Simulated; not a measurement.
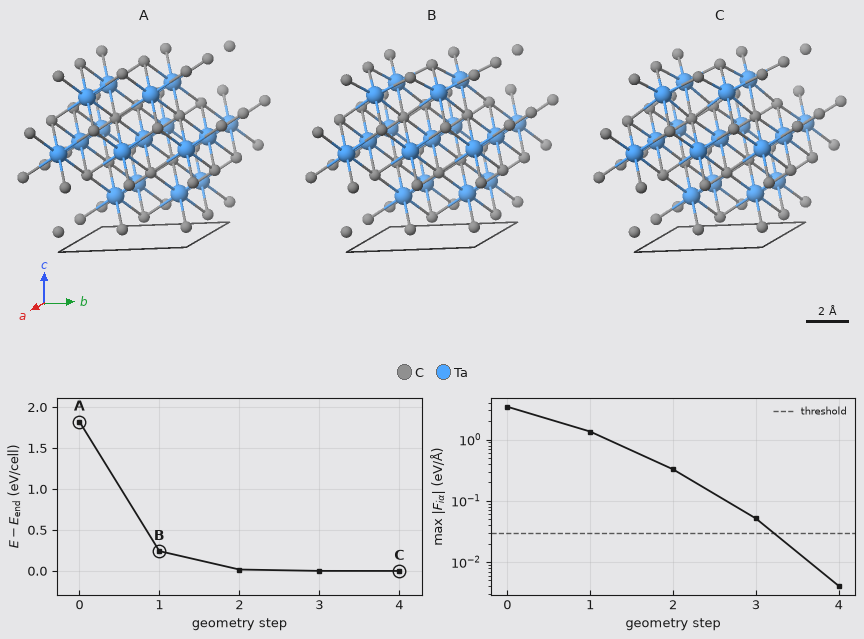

Frames of a constrained relaxation of a slab of composition Ta3C4 (cut from the Fm-3m phase), marked on the history of the run. Style: ball-and-stick. Shown: the cell of the calculation, outlined in the plane, without the vacuum (origin shifted), slightly off an axis.

Case: clean slab, lower half held. The slab is the (1 1 1) face of TaC. 12 atoms are held fixed.

These are results of DFT PBE+D3(BJ), scalar-relativistic, plane waves, PAW, not measurements. (plane-wave cutoff 420 eV; k-point mesh 6 × 6 × 1; occupations gaussian; smearing width 0.1 eV; no spin polarisation; dipole correction; atoms relaxed in a fixed cell; force threshold 0.03 eV/Å; at most 70 steps)

Describe the path.

Answer. Over 4 geometry steps the energy falls by 1.824 eV per cell of the calculation. The largest force component left free by the constraints goes from 3.4 to 0.0041 eV/Å. The largest moves, 0.15 Å, are those of C atoms. By element the largest moves are C 0.15 Å, Ta 0.13 Å. The lattice vectors keep their values. Among the contacts that change: C–Ta 2.222 → 2.073 Å, C–Ta 2.222 → 2.318 Å, Ta–Ta 3.143 → 3.221 Å, C–Ta 2.222 → 2.186 Å. Among the angles between lasting bonds that change: C–Ta–C 180.0° → 170.4°, Ta–C–Ta 90.0° → 98.6°, C–Ta–C 90.0° → 98.6°. The run may lie on a higher electronic state than the lowest, so the end point isn't shown to be the ground-state structure. The run took 66 s on 4 threads of Intel(R) Xeon(R) 6975P-C (Granite Rapids), with other jobs on the host, peak memory 2.7 GiB. From step 0 to 1: C atoms move most (0.18 Å), energy −1.581 eV per cell of the calculation. From step 1 to 4: C atoms move most (0.07 Å), energy −0.242 eV per cell of the calculation.
